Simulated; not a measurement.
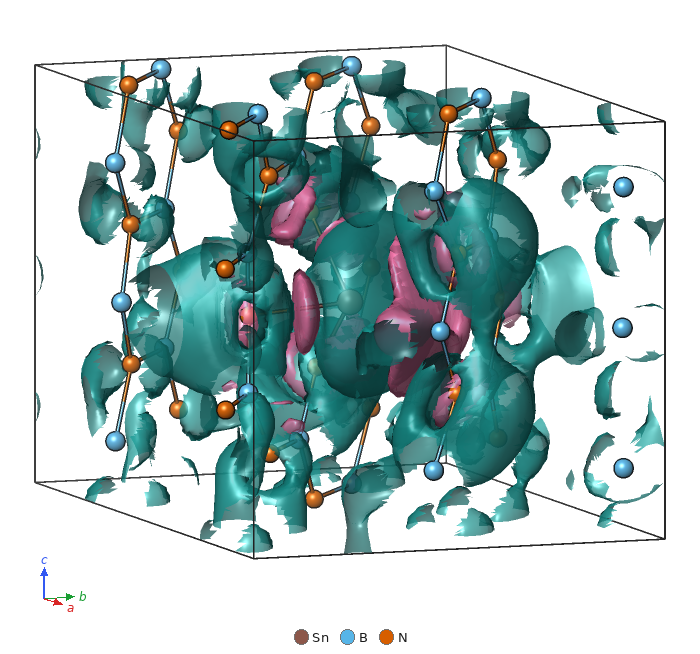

Sn on a boron site in BN (48-site supercell, charge +1 at the neutral defect's positions). Change of density from the neutral defect, for each electron removed, positive where density is lost: teal surfaces at +0.004 and pink ones at −0.004 1/Å³, in the supercell (defect at the centre) seen at an oblique angle (the regions close to the nuclei are left out). Cores are masked to 0.9 Å (Sn), 0.7 Å (B) and 0.6 Å (N).

Host space group P1; k mesh 2×2×2, Gaussian smearing of 0.05 eV; spin-polarised; the charge is compensated by a uniform background, with no correction for the cell's size. The whole host distorts in the relaxation (its database cell isn't a minimum at this level), so more than the defect changes. The Sn atom has relaxed 0.9 Å away from where it was put; distances are from its end position. The host cell comes from a database of computed structures, not from a measurement. Periodic copies of the defect are only 7.4 Å apart, so its states may overlap. The defect started at one place with small seeded moments; other sites and spin states weren't tried.

The calculation used DFT PBE, scalar-relativistic, plane waves, PAW.

The plotted fields are those of the smooth pseudo-waves, so they aren't physical inside the PAW spheres.

Question: Does the defect hold the charge?

Answer: The map is the change of the whole density, so it holds the host's screening as well as the carrier: about 35 % of it stands above the even share that like atoms far from the site hold, and about 35 % lies on the four atoms within 2.1 Å of the site, out of 48. The largest shares are on the Sn atom at the site (20 %), three N atoms 2.0 Å from the site (20 % together) and one N atom 2.8 Å from the site (under 10 %).
Shares are sums over atomic cells sized by the Bader volumes.
Neither charge state keeps a moment in this calculation; in the one with an odd electron count both spins share partly filled bands, which isn't shown to be the ground state.
The neutral cell has no gap at its Fermi level: its highest electrons sit in a partly filled band, so moments needn't be whole; PBE's narrow gaps, its spreading of carriers and the small cell can add to this.

Timing: 4 timed runs behind this (inputs of 48 atoms) took 11 s to 6.8 min of wall time each, on 4 threads of Arm Neoverse N1. Launch command: `dft run input.yaml --threads 4 --pin off --max-ram 10240MiB --backend cpu --events-out ev --progress --plain --runs-dir out`. The machines were shared, so the times are rough. The program was a development build.
